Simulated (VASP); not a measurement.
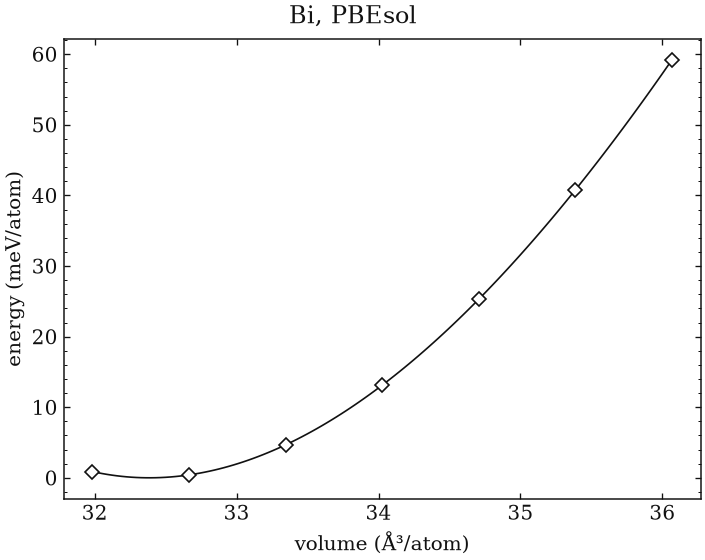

The picture above shows the energy against volume for Bi, space group C2/m (No. 12).

Starting cell:
```yaml
crystal:
  lattice:
    - [3.48860, -3.13258, 0.00000]
    - [3.48860, 3.13258, 0.00000]
    - [-1.26023, 0.00000, 3.11355]
  atoms:
    - { symbol: Bi, position: [0.75306, 0.75306, 0.85738] }
    - { symbol: Bi, position: [0.24694, 0.24694, 0.14262] }
```

How it was computed, with VASP 6.6.1: plane-wave DFT, no spin polarisation; energies at scaled volumes of the given cell, shape and fractions fixed, counted from the fit's minimum, third-order Birch-Murnaghan fit. Level: PBEsol.

- k mesh: 6×6×9
- occupations: Fermi–Dirac
- smearing width: 0.05 eV
- potentials: VASP PAW PBE potentials, recommended
- wave cutoff: 520 eV

From this curve and the settings, what does the calculation give for the pressure at the same points?

The pressure falls from 0.62 GPa at volume 31.98 Å³/atom to −4.73 GPa at 36.07 Å³/atom, and changes sign near 32.34 Å³/atom.

```csv
volume (Å³/atom),pressure (GPa)
31.98,0.62
32.66,-0.56
33.35,-1.60
34.03,-2.53
34.71,-3.35
35.39,-4.08
36.07,-4.73
```

Note: spin-orbit coupling left out, heavy elements; the atomic fractions, and in a volume scan the shape, are frozen while scaling, which makes layered, chain and framework solids too stiff.

Wall times with 2 atoms in the input: PBEsol single point, 36 s; PBEsol equation of state (7 runs), 30 s to 4.3 min each. They ran on one MPI rank of Intel Xeon 6975P-C (Granite Rapids). Launch command: `mpirun -np 1 vasp_std > vasp.out`. This isn't a like-for-like benchmark. The hosts were shared with other jobs.
